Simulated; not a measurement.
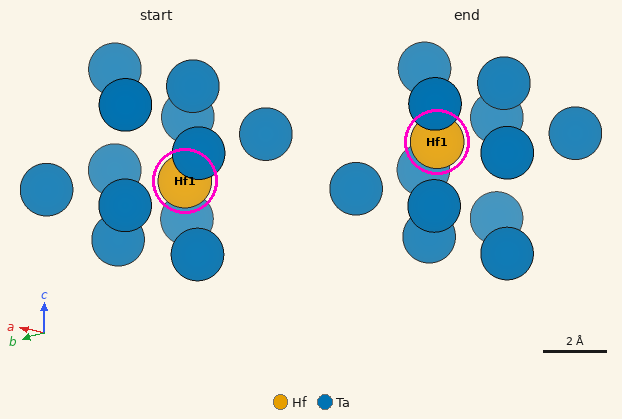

The two relaxed end points of a path for a defect cell of composition HfTa14 (15 atoms in the cell). A spheres-only model of the atoms within 4.2 Å of the middle of the path, seen from a free direction. The moving atom is ringed, with any periodic copies.

Theory: DFT PBE, scalar-relativistic, plane waves, PAW.

Input file:
```yaml
crystal:
  lattice:
    - [6.6381247818, 0.0, 0.0]
    - [0.0, 6.6381247818, 0.0]
    - [0.0, 0.0, 6.6381247818]
  atoms:
    - { symbol: Hf, position: [0.0244902539, 0.0244902539, 0.0244902539] }
    - { symbol: Ta, position: [0.4964341045, -0.0029052081, -0.0029052081] }
    - { symbol: Ta, position: [-0.0029052081, 0.4964341045, -0.0029052081] }
    - { symbol: Ta, position: [-0.0029052081, -0.0029052081, 0.4964341045] }
    - { symbol: Ta, position: [0.4981088704, 0.4981088704, -0.0061479945] }
    - { symbol: Ta, position: [0.4981088704, -0.0061479945, 0.4981088704] }
    - { symbol: Ta, position: [0.7386175609, 0.2530755597, 0.2530755597] }
    - { symbol: Ta, position: [-0.0061479945, 0.4981088704, 0.4981088704] }
    - { symbol: Ta, position: [0.2530755597, 0.7386175609, 0.2530755597] }
    - { symbol: Ta, position: [0.2530755597, 0.2530755597, 0.7386175609] }
    - { symbol: Ta, position: [0.5029330001, 0.5029330001, 0.5029330001] }
    - { symbol: Ta, position: [0.7469674837, 0.7469674837, 0.251453486] }
    - { symbol: Ta, position: [0.7469674837, 0.251453486, 0.7469674837] }
    - { symbol: Ta, position: [0.251453486, 0.7469674837, 0.7469674837] }
    - { symbol: Ta, position: [0.7517261777, 0.7517261777, 0.7517261777] }
basis:
  ecutwfc: 420
  xc_grid: 2
kpoints:
  mp_grid: { grid: [4, 4, 4], shift: [0.5, 0.5, 0.5] }
hamiltonian:
  xc: pbe
scf:
  occupations: { method: gaussian, width: 0.1 }
output:
  forces: true
neb:
  images: 5
  f_tol: 0.05
  max_iterations: 70
  order_check: false
  final_atoms:
    - { symbol: Hf, position: [0.2255093496, 0.2255093496, 0.2255093496] }
    - { symbol: Ta, position: [0.5113825862, -0.0030755472, -0.0030755472] }
    - { symbol: Ta, position: [-0.0030755472, 0.5113825862, -0.0030755472] }
    - { symbol: Ta, position: [-0.0030755472, -0.0030755472, 0.5113825862] }
    - { symbol: Ta, position: [0.5030324933, 0.5030324933, -0.0014534496] }
    - { symbol: Ta, position: [0.5030324933, -0.0014534496, 0.5030324933] }
    - { symbol: Ta, position: [0.7535660944, 0.2529052341, 0.2529052341] }
    - { symbol: Ta, position: [-0.0014534496, 0.5030324933, 0.5030324933] }
    - { symbol: Ta, position: [0.2529052341, 0.7535660944, 0.2529052341] }
    - { symbol: Ta, position: [0.2529052341, 0.2529052341, 0.7535660944] }
    - { symbol: Ta, position: [0.4982737454, 0.4982737454, 0.4982737454] }
    - { symbol: Ta, position: [0.7518911455, 0.7518911455, 0.2561481279] }
    - { symbol: Ta, position: [0.7518911455, 0.2561481279, 0.7518911455] }
    - { symbol: Ta, position: [0.2561481279, 0.7518911455, 0.7518911455] }
    - { symbol: Ta, position: [0.7470668946, 0.7470668946, 0.7470668946] }
```

Run as
```bash
dft run input.yaml --threads 4 --pin off --max-ram 8192MiB --backend cpu --events-out ev --progress --plain --runs-dir out
```

Question: What barrier does the band find between them, and by what path?

Answer: The two ends have the same energy, and the highest point, image 3, lies 0.63 eV above the start. The Hf atom travels furthest, 2.31 Å from end to end, along [1 1 1], on a straight line. At the highest image its nearest neighbour (Ta) is 2.83 Å away, against 2.86 Å at the start, and the surrounding atoms stand up to 0.06 Å off the mean of their end positions. The band converged in 4 iterations. The largest component of the band force went from 0.67 to 0.035 eV/Å. The climbing image converged on the top of the path. Its curvatures weren't checked.

Energies of the converged images:

| image | path (Å) | E (eV) |
| --- | --- | --- |
| 0 | 0.00 | 0.000 |
| 1 | 0.38 | 0.116 |
| 2 | 0.75 | 0.406 |
| 3 | 1.13 | 0.630 |
| 4 | 1.50 | 0.406 |
| 5 | 1.88 | 0.116 |
| 6 | 2.25 | 0.000 |

The geometry at the top of the path:

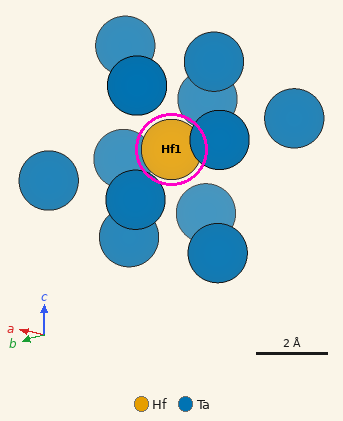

Limits of the set-up: the periodic images lie only 6.6 Å apart, so the values are limited by the cell's size.

Cost: 10 min on 4 threads of Intel(R) Xeon(R) Platinum 8559C (Emerald Rapids), with other jobs on the host, peak memory 4.6 GiB.
